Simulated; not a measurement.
# What a change does: single-point calculation on Al2Ru

System: Al2Ru (Fddd, 6 atoms in the cell).
Method of run A: DFT r2SCAN, scalar-relativistic, plane waves, PAW, no spin polarisation.

The structure derives from a Materials Project entry. Text and figures count atoms from 1; the logs count them from 0 in places.

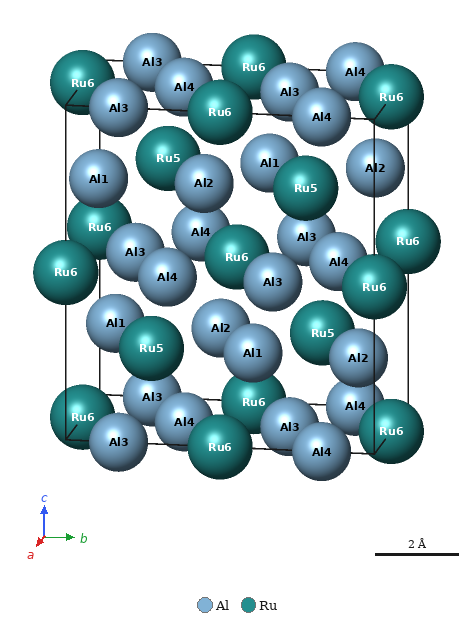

The input geometry (spheres-only view of the cell 4 times as large as that of the calculation, set on its symmetry axes, seen slightly off an axis; atoms are numbered from 1 in the order of the input). An atom can appear more than once, as a periodic image.

**The input, run A**
```yaml
crystal:
  lattice:
    - [0.0, 3.7900316501, 4.1718819299]
    - [2.2356935156, 0.0, 4.1718819299]
    - [2.2356935156, 3.7900316501, 0.0]
  atoms:
    - { symbol: Al, position: [0.0790459565, 0.4209540435, 0.0790459565] }
    - { symbol: Al, position: [0.4209540435, 0.0790459565, 0.4209540435] }
    - { symbol: Al, position: [0.1709540435, 0.8290459565, 0.1709540435] }
    - { symbol: Al, position: [0.8290459565, 0.1709540435, 0.8290459565] }
    - { symbol: Ru, position: [0.75, 0.75, 0.75] }
    - { symbol: Ru, position: [0.5, 0.5, 0.5] }
basis:
  ecutwfc: 500
kpoints:
  mp_grid: { grid: [10, 10, 10] }
hamiltonian:
  xc: r2scan
scf:
  occupations: { method: gaussian, width: 0.03 }
output:
  forces: true
  stress: true
  eigenvalues: true
```

Launched with:
```bash
dft run input.yaml --threads 2 --pin off --max-ram 5120MiB --backend cpu --events-out ev --progress --plain --runs-dir out
```

Hardware: 2 threads of Intel Xeon (Granite Rapids), 144 GiB of memory available, shared host.

**Output, shortened to warnings, some set-up lines, iterations and results (run A)**
```
Basis set: ecut = 500 eV, 1787 PW (Γ), exchange–correlation on 180×144×144 points (64 copies of the dense FFT grid, shifted against one another)
Symmetry: 8 space group operations
k-points: 171 of 1000
Initial density: superposition of atomic densities (neutral atoms: chi_scale 0, normalization atom), corrected by the library's trained network
[...]
SCF iter   1: F=—  HF=-13946.326804 eV  |F-HF|=—  |Δ(HF+E_count)|=         —  Δρ=7.58e-3  dr2=3.07e-2  dr2_τ=9.50e-2  ethr=1.77e-3  ⟨swp⟩=7.5  Hψ=24246  notcnv=0  defer=1
SCF iter   2: F=—  HF=-13946.400399 eV  |F-HF|=—  |Δ(HF+E_count)|=   7.36e-2  Δρ=5.58e-3  dr2=2.07e-2  dr2_τ=1.72e-3  ethr=6.97e-5  ⟨swp⟩=2.2  Hψ=9367  notcnv=0  defer=244
SCF iter   3: F=—  HF=-13946.401375 eV  |F-HF|=—  |Δ(HF+E_count)|=   9.76e-4  Δρ=4.04e-3  dr2=1.81e-2  dr2_τ=1.80e-3  ethr=4.71e-5  ⟨swp⟩=3.0  Hψ=9171  notcnv=0  defer=73
SCF iter   4: F=—  HF=-13946.398446 eV  |F-HF|=—  |Δ(HF+E_count)|=   2.93e-3  Δρ=5.92e-4  dr2=1.22e-4  dr2_τ=9.43e-6  ethr=4.12e-5  ⟨swp⟩=2.0  Hψ=6949  notcnv=0  defer=73
SCF iter   5: F=—  HF=-13946.398487 eV  |F-HF|=—  |Δ(HF+E_count)|=   4.10e-5  Δρ=2.27e-4  dr2=1.66e-5  dr2_τ=1.55e-6  ethr=2.78e-7  ⟨swp⟩=2.3  Hψ=7629  notcnv=0  defer=73
SCF iter   6: F=—  HF=-13946.398499 eV  |F-HF|=—  |Δ(HF+E_count)|=   1.27e-5  Δρ=3.40e-5  dr2=2.85e-7  dr2_τ=2.39e-8  ethr=3.78e-8  ⟨swp⟩=2.0  Hψ=8302  notcnv=0  defer=73
SCF iter   7: F=-13946.398500 eV  HF=-13946.398500 eV  |F-HF|=2.99e-9  |Δ(HF+E_count)|=   2.92e-7  Δρ=3.70e-6  dr2=4.66e-9  dr2_τ=1.09e-9  ethr=2.27e-10  ⟨swp⟩=6.7  Hψ=19188  …
SCF 1 converged in 7 iterations: F = -13946.398500 eV  dr2 = 4.66e-9
SCF converged after 7 iterations
Free energy (F): -13946.398500 eV
Harris-Foulkes:  -13946.398500 eV  (|F-HF|=2.99e-9)
Internal energy: -13946.398500 eV  (E = F + TS)
E sigma→0 (E₀):  -13946.398500 eV
Fermi energy:    17.121808 eV
--- Per-component energies (eV) ---
  E_band       = -216.746690
  E_kinetic    = 1158.533580
  E_local      = -3926.294012  (includes V_loc(G=0)·N_el)
  E_nonlocal   = 730.463964
  E_hartree    = 1466.621016
  E_xc         = -530.722167
  E_vxc        = -681.041668  (∫ρ·V_xc dr)
  E_paw        = -8855.226918  (= ΣΔE_a)
  E_vpaw       = -475.948809  (= ΣTr[D̂ρ^β])
  E_aug_tail   = 0.000177  (compensation charges beyond the density's cutoff)
  E_vtau       = 44.299862  (kinetic-family band-sum trace: ∫τ·v_τ [+ j·A + Jᵃ·Aᵃ] dr)
  E_ewald      = -3988.911796
  E_core_change = -0.862343  (= ΣΔE_core)
  E_smearing   = -0.000000  (= −TS)
  E_closure    = -0.000000  (closes the sum)
  Σ components = -13946.398500   (vs F -13946.398500, Δ=0.00e0)
--- Forces (eV/Å), atoms counted from 1 ---
  atom   1  Al     0.00000000     0.25622277    -0.00000000
  atom   2  Al     0.00000000    -0.25622277    -0.00000000
  atom   3  Al     0.00000000    -0.25622277     0.00000000
  atom   4  Al     0.00000000     0.25622277     0.00000000
  atom   5  Ru     0.00000000    -0.00000000     0.00000000
  atom   6  Ru    -0.00000000     0.00000000    -0.00000000
  max |Σ_I F_I| component: 1.11e-16 eV/Å
--- Stress (GPa, compression-positive) ---
       40.550769      -0.000000       0.000000
       -0.000000      36.330067       0.000000
        0.000000       0.000000      41.831074
  P = ⅓ Tr σ = 39.5706 GPa (395.706 kbar)
```

The input of run B differs as follows (lines with − go, lines with + come):
```diff
-    - [0.0, 3.7900316501, 4.1718819299]
-    - [2.2356935156, 0.0, 4.1718819299]
+    - [0.0, 3.7900316501, 4.2816682965]
+    - [2.2356935156, 0.0, 4.2816682965]
```

Predict how the results change.

With the same functional and potentials, run B lies 64.3 meV per atom lower. The gap on the mesh goes from 0.20 to 0.04 eV. The pressure goes from 39.57 to 30.96 GPa. The largest force goes from 0.256 to 0.288 eV/Å. The volume per atom goes from 11.78 to 12.09 Å³. The number of SCF iterations is the same. The plane waves at Γ go from 1787 to 1839.

**Output, shortened to warnings, some set-up lines, iterations and results (run B)**
```
Basis set: ecut = 500 eV, 1839 PW (Γ), exchange–correlation on 180×144×144 points (64 copies of the dense FFT grid, shifted against one another)
Symmetry: 8 space group operations
k-points: 171 of 1000
Initial density: superposition of atomic densities (neutral atoms: chi_scale 0, normalization atom), corrected by the library's trained network
[...]
SCF iter   1: F=—  HF=-13946.717789 eV  |F-HF|=—  |Δ(HF+E_count)|=         —  Δρ=7.28e-3  dr2=2.77e-2  dr2_τ=8.49e-2  ethr=1.77e-3  ⟨swp⟩=7.5  Hψ=24140  notcnv=0  defer=1
SCF iter   2: F=—  HF=-13946.785743 eV  |F-HF|=—  |Δ(HF+E_count)|=   6.80e-2  Δρ=4.94e-3  dr2=1.53e-2  dr2_τ=1.15e-3  ethr=6.30e-5  ⟨swp⟩=2.1  Hψ=9349  notcnv=0  defer=238
SCF iter   3: F=—  HF=-13946.789377 eV  |F-HF|=—  |Δ(HF+E_count)|=   3.63e-3  Δρ=4.85e-3  dr2=2.79e-2  dr2_τ=2.53e-3  ethr=3.48e-5  ⟨swp⟩=2.0  Hψ=8739  notcnv=0  defer=67
SCF iter   4: F=—  HF=-13946.784524 eV  |F-HF|=—  |Δ(HF+E_count)|=   4.85e-3  Δρ=5.64e-4  dr2=1.27e-4  dr2_τ=9.07e-6  ethr=3.48e-5  ⟨swp⟩=2.0  Hψ=7321  notcnv=0  defer=67
SCF iter   5: F=—  HF=-13946.784551 eV  |F-HF|=—  |Δ(HF+E_count)|=   2.68e-5  Δρ=2.23e-4  dr2=1.58e-5  dr2_τ=1.63e-6  ethr=2.88e-7  ⟨swp⟩=2.6  Hψ=8024  notcnv=0  defer=67
SCF iter   6: F=—  HF=-13946.784564 eV  |F-HF|=—  |Δ(HF+E_count)|=   1.30e-5  Δρ=3.18e-5  dr2=2.66e-7  dr2_τ=2.27e-8  ethr=3.59e-8  ⟨swp⟩=2.4  Hψ=7679  notcnv=0  defer=67
SCF iter   7: F=-13946.784564 eV  HF=-13946.784564 eV  |F-HF|=1.67e-9  |Δ(HF+E_count)|=   3.11e-7  Δρ=4.26e-6  dr2=7.38e-9  dr2_τ=1.95e-9  ethr=2.27e-10  ⟨swp⟩=6.2  Hψ=18300  …
SCF 1 converged in 7 iterations: F = -13946.784564 eV  dr2 = 7.38e-9
SCF converged after 7 iterations
Free energy (F): -13946.784564 eV
Harris-Foulkes:  -13946.784564 eV  (|F-HF|=1.67e-9)
Internal energy: -13946.784531 eV  (E = F + TS)
E sigma→0 (E₀):  -13946.784548 eV
Entropy (-TS):   -0.000033 eV (-0.005 meV/atom)
Fermi energy:    16.651587 eV
--- Per-component energies (eV) ---
  E_band       = -235.471314
  E_kinetic    = 1153.975453
  E_local      = -3966.011448  (includes V_loc(G=0)·N_el)
  E_nonlocal   = 729.362434
  E_hartree    = 1478.486867
  E_xc         = -529.022980
  E_vxc        = -678.661077  (∫ρ·V_xc dr)
  E_paw        = -8854.613849  (= ΣΔE_a)
  E_vpaw       = -475.293982  (= ΣTr[D̂ρ^β])
  E_aug_tail   = 0.000175  (compensation charges beyond the density's cutoff)
  E_vtau       = 44.187616  (kinetic-family band-sum trace: ∫τ·v_τ [+ j·A + Jᵃ·Aᵃ] dr)
  E_ewald      = -3958.098838
  E_core_change = -0.862343  (= ΣΔE_core)
  E_smearing   = -0.000033  (= −TS)
  E_closure    = -0.000000  (closes the sum)
  Σ components = -13946.784564   (vs F -13946.784564, Δ=0.00e0)
--- Forces (eV/Å), atoms counted from 1 ---
  atom   1  Al     0.00000000     0.28791936    -0.00000000
  atom   2  Al     0.00000000    -0.28791936    -0.00000000
  atom   3  Al     0.00000000    -0.28791936     0.00000000
  atom   4  Al     0.00000000     0.28791936     0.00000000
  atom   5  Ru     0.00000000    -0.00000000     0.00000000
  atom   6  Ru     0.00000000     0.00000000    -0.00000000
  max |Σ_I F_I| component: 0.00e0 eV/Å
--- Stress (GPa, compression-positive) ---
       35.414925      -0.000000       0.000000
       -0.000000      32.312567       0.000000
        0.000000       0.000000      25.160500
  P = ⅓ Tr σ = 30.9627 GPa (309.627 kbar)
```

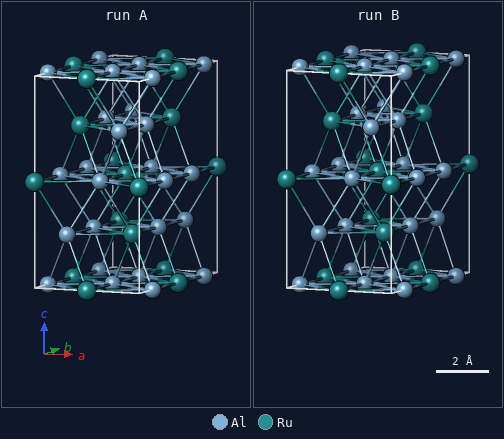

The two input geometries at one scale (ball-and-stick view of the cell 4 times as large as that of the calculation, set on its symmetry axes, seen slightly off an axis). The atoms keep their places relative to the cell (all moves are under 0.005 Å). The volume changes by +2.6 %, with a stays at 4.471 Å, b stays at 7.580 Å, c 8.344 → 8.563 Å (+2.6 %). Among the contacts that change: Al–Ru 2.441 → 2.488 Å, Al–Al 2.467 → 2.514 Å.

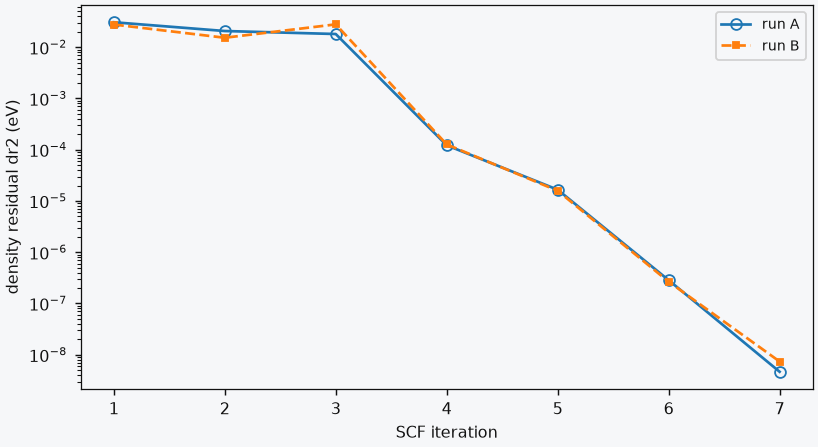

Convergence of the two runs: density residual dr2 against the SCF iteration. Run A takes 7 iterations in all, and run B takes 7.

**The two runs side by side**

| quantity | run A | run B |
| --- | --- | --- |
| outcome | converged | converged |
| free energy per atom (eV) | −2324.3997 | −2324.4641 |
| gap on the mesh (eV) | 0.20 | 0.04 |
| pressure (GPa) | 39.57 | 30.96 |
| volume per atom (Å³) | 11.78 | 12.09 |
| largest force (eV/Å) | 0.256 | 0.288 |
| SCF iterations | 7 | 7 |
| irreducible k-points | 171 | 171 |
| plane waves at Γ | 1787 | 1839 |
| wall time (shared host) | 11 s | 11 s |

For run A: The cell is under a pressure of 40 GPa at this level, so it is not at its volume of zero pressure. For run B: The cell is under a pressure of 31 GPa at this level, so it is not at its volume of zero pressure.
